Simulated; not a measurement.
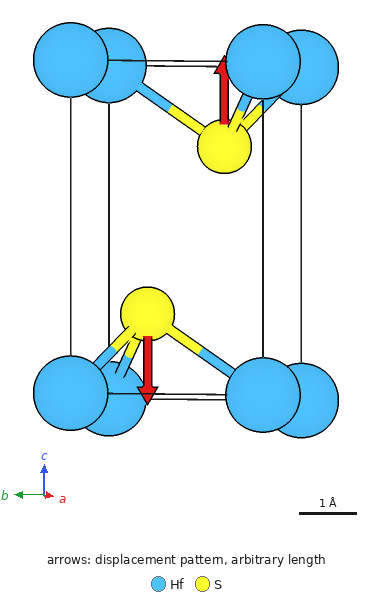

One vibrational mode of crystalline HfS2 relaxed at −1 GPa at the zone centre. The red arrows give the relative displacements of the atoms. Style: ball-and-stick. Shown: the cell of the calculation, from a free direction.

All numbers below come from DFT PBE+D3(BJ), scalar-relativistic, plane waves, PAW.

The input:
```yaml
crystal:
  lattice:
    - [3.6244077175, 0.0, 0.0]
    - [-1.8122038587, 3.1388291571, 0.0]
    - [0.0, 0.0, 5.9334388899]
  atoms:
    - { symbol: Hf, position: [0.0, 0.0, 0.0] }
    - { symbol: S, position: [0.6666666667, 0.3333333333, 0.7551205331] }
    - { symbol: S, position: [0.3333333333, 0.6666666667, 0.2448794669] }
basis:
  ecutwfc: 420
kpoints:
  mp_grid: { grid: [12, 12, 6] }
hamiltonian:
  xc: pbe
  dispersion: d3bj
scf:
  occupations: { method: fixed }
output:
  eigenvalues: true
phonons:
  method: dfpt
  dielectric: true
  rigid_motions: translations
  eigenvectors: true
```

Launched with:
```bash
dft run input.yaml --threads 1 --pin off --max-ram 3072MiB --backend cpu --events-out ev --progress --plain --runs-dir out
```

Frequencies are those without the non-analytic (LO–TO) term.

**Give the symmetry, activity and frequency of this mode.**

This is the A₁g mode at 324 cm⁻¹, the highest optical level, Raman-active by symmetry. The Hf atoms stay at rest; all motion is along c; atoms of one kind move against one another, with no net shift of their sublattice.

Time and hardware: the PBE+D3(BJ) phonon run behind this took 14 min (wall time) on one thread of AMD EPYC 7R43 (Zen 3), with a peak memory of 1.6 GiB. The host was shared with other jobs. The program was a development build.
